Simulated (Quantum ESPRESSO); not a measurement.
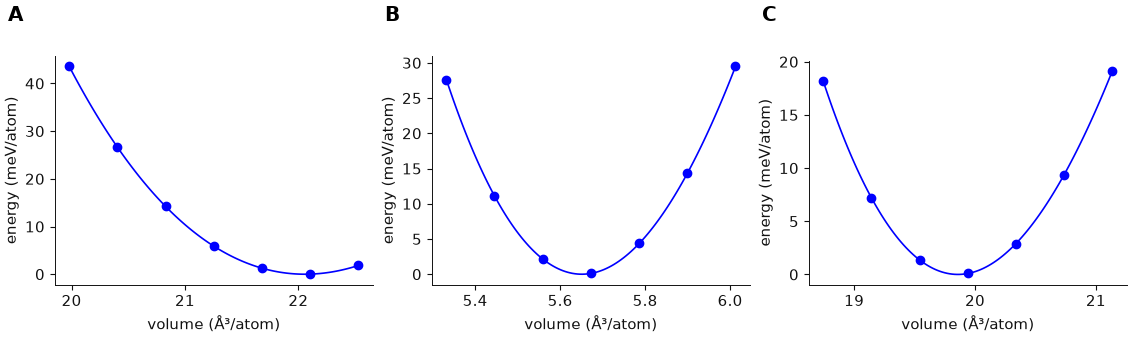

Each panel shows the energy against volume for one of these solids: BeTe, F-43m (No. 216); C, P6_3/mmc (No. 194); PbO, P4/nmm (No. 129).

Method: plane-wave DFT, no spin polarisation; energies at scaled volumes of the given cell, shape and fractions fixed, counted from the fit's minimum, third-order Birch-Murnaghan fit (Quantum ESPRESSO 7.5). Level: PBEsol.

Match the panels to the solids.

A is BeTe (energy from 0.02 meV/atom to 43.58 meV/atom, V0 22.06 Å³/atom, B0 60.5 GPa); B is C (energy from 0.11 meV/atom to 29.51 meV/atom, V0 5.651 Å³/atom, B0 450 GPa); C is PbO (energy from 0.09 meV/atom to 19.15 meV/atom, V0 19.86 Å³/atom, B0 83.7 GPa).

For C, limits of the calculation: the atomic fractions, and in a volume scan the shape, are frozen while scaling, which makes layered, chain and framework solids too stiff.

For PbO, limits of the calculation: spin-orbit coupling left out, heavy elements; the atomic fractions, and in a volume scan the shape, are frozen while scaling, which makes layered, chain and framework solids too stiff.

Time and hardware: 3 timed runs behind this (PBEsol equation of state; inputs of 2 to 4 atoms) needed 2.1 to 23 min of wall time each, on one thread of various Arm Neoverse and Intel Xeon processors. Launch command: `OMP_NUM_THREADS=1 pw.x -in pw.in > pw.out`. The hosts were shared, so the times are rough.
